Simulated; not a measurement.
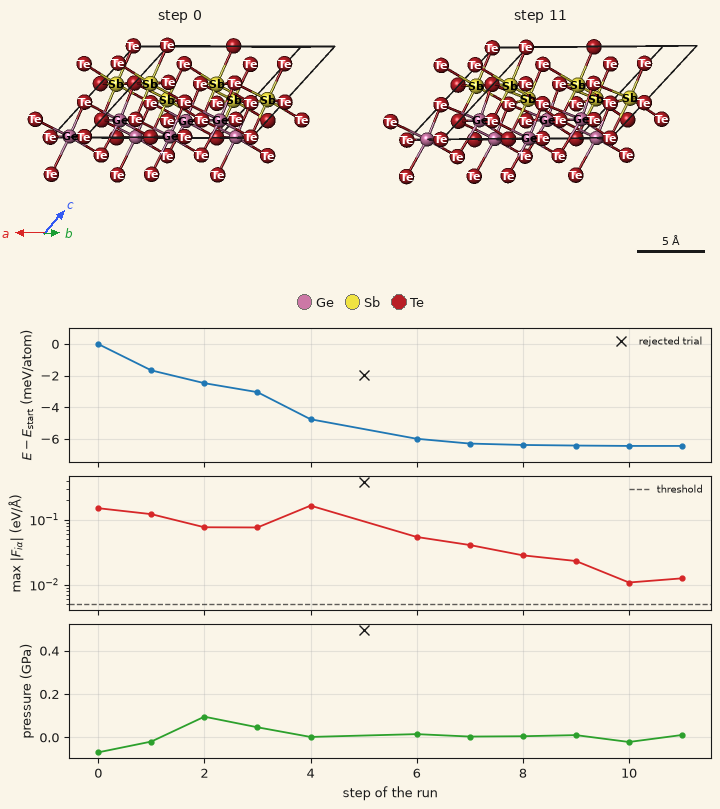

First and last geometry of a relaxation of crystalline Ge$_{2}$Sb$_{2}$Te$_{5}$ (set up in Cm), with the history of the run. A ball-and-stick model of the conventional cell (2 times the calculation's cell), seen from a free direction. Lengths and directions refer to the drawn axes.

These are results of DFT PBE, scalar-relativistic, plane waves, PAW, not measurements. Set-up: plane-wave cutoff 420 eV; k-point mesh 8 × 8 × 6; occupations gaussian; smearing width 0.01 eV; no spin polarisation; cell and atoms relaxed; force threshold 0.005 eV/Å; at most 80 steps.

Question: Read the history and describe the run.

Answer: The run was cut off at its time limit before the relaxation converged, so the last structure is only a point on the way. The energy falls by 6.4 meV per atom in 10 accepted moves (11 points after the start). Largest force component: 0.15 eV/Å at the start, 0.013 eV/Å at the end. The pressure goes from −0.07 to 0.01 GPa. The line search rejected the trial step at point 5 of the run, counted from 0. The largest move relative to the cell is that of a Ge atom, 0.19 Å roughly along +c. By element the largest moves are Ge 0.19 Å, Sb 0.17 Å, Te 0.11 Å. The volume changes by +1.2 %, with a 13.678 → 13.920 Å (+1.8 %), b 6.132 → 6.106 Å (−0.4 %), c 9.672 → 9.860 Å (+1.9 %), β 134.9° → 136.1°. Among the contacts that change: Ge–Te 3.001 → 3.274 Å, Sb–Te 3.139 → 3.401 Å, Sb–Te 3.058 → 3.269 Å, Sb–Te 2.979 → 3.179 Å. Among the angles between lasting bonds that change: Te–Ge–Te 175.9° → 166.9°, Ge–Te–Ge 175.9° → 166.9°, Te–Sb–Te 172.1° → 164.4°. The space group stays Cm (No. 8). Cost: 33 min on 2 threads of AMD EPYC 7R43 64-Core Processor (Zen 3) (shared host), peak memory 2.3 GiB.
